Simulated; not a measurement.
System: ScB₂, space group P6/mmm (No. 191).

Structure:
```
CELL_PARAMETERS angstrom
3.15000 0.00000 0.00000
-1.57500 2.72800 0.00000
0.00000 0.00000 3.52000
ATOMIC_POSITIONS crystal
Sc 0.00000 0.00000 0.00000
B 0.33333 0.66667 0.50000
B 0.66667 0.33333 0.50000
```

One of the inputs:
```
crystal:
  lattice:
    - [3.1708615256, 0.0, 0.0]
    - [-1.5854307628, 2.746046633, 0.0]
    - [0.0, 0.0, 3.5433119376]
  atoms:
    - { symbol: Sc, position: [0.0, 0.0, 0.0] }
    - { symbol: B, position: [0.3333333333, 0.6666666667, 0.5] }
    - { symbol: B, position: [0.6666666667, 0.3333333333, 0.5] }
kpoints:
  mp_grid: { grid: [12, 12, 9] }
  band_path:
    path:
      - [0.0, 0.0, 0.0]
      - [0.5, 0.0, 0.0]
      - [0.3333333333, 0.3333333333, 0.0]
      - [0.0, 0.0, 0.0]
      - [0.0, 0.0, 0.5]
      - [0.5, 0.0, 0.5]
      - [0.3333333333, 0.3333333333, 0.5]
      - [0.0, 0.0, 0.5]
      - [0.5, 0.0, 0.5]
    npoints: 5
scf:
  occupations: { method: fermi_dirac, width: 0.03 }
hamiltonian:
  xc: pbesol
  pseudopotentials: { kind: all_electron, lapw: { basis_error: 0.001 } }
output:
  forces: true
  stress: true
  eigenvalues: true
```

Command:
```bash
dft run input.yaml --threads 1 --pin off --max-ram 4096MiB --backend cpu --events-out ev --progress --plain --runs-dir out
```

Calculation: periodic Kohn-Sham DFT of a crystal at fixed atoms, scaled to the stated factor times the given cell; pressure positive in compression, energy less spherical unpolarised free atoms. Level: PBEsol.

- method: all-electron LAPW
- relativity: scalar
- k mesh: 12×12×9
- occupations: Fermi–Dirac
- smearing width: 0.03 eV
- basis error target: 1 (meV/atom)
- nucleus: Gaussian

V(given) is 10.08 Å³/atom.

Describe the result: the energy less free atoms and pressure against V/V(given). The V/V(given) takes the values 0.96, 0.99, 1.02, 1.06.

The energy less free atoms is −7.2629 eV/atom at V/V(given) 0.96 and −7.2234 eV/atom at 1.06; the lowest computed point is at V/V(given) 0.99 (−7.2630 eV/atom), and no other minimum shows among the points. The pressure falls from 3.2 GPa at V/V(given) 0.96 to −14.4 GPa at 1.06, and changes sign near 0.98.

```json
{"V/V(given)": "0.96", "energy less free atoms (eV/atom)": "-7.2629", "pressure (GPa)": "3.2"}
{"V/V(given)": "0.99", "energy less free atoms (eV/atom)": "-7.2630", "pressure (GPa)": "-3.0"}
{"V/V(given)": "1.02", "energy less free atoms (eV/atom)": "-7.2522", "pressure (GPa)": "-8.3"}
{"V/V(given)": "1.06", "energy less free atoms (eV/atom)": "-7.2234", "pressure (GPa)": "-14.4"}
```

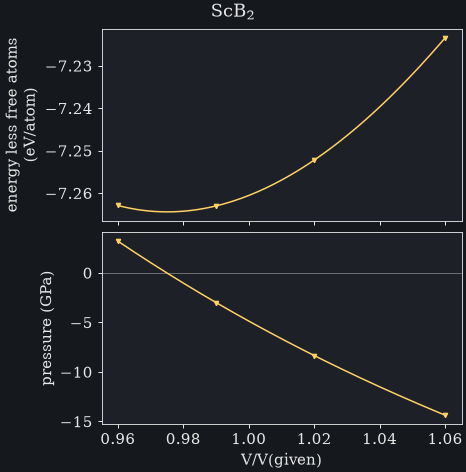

Note: the atomic fractions, and in a volume scan the shape, are frozen while scaling, which makes layered, chain and framework solids too stiff.

Timing: 4 timed runs behind this (inputs of 3 atoms) needed 15 to 18 s of wall time each, on one thread of Arm Neoverse V1. The hosts were shared, and the program was a development build.
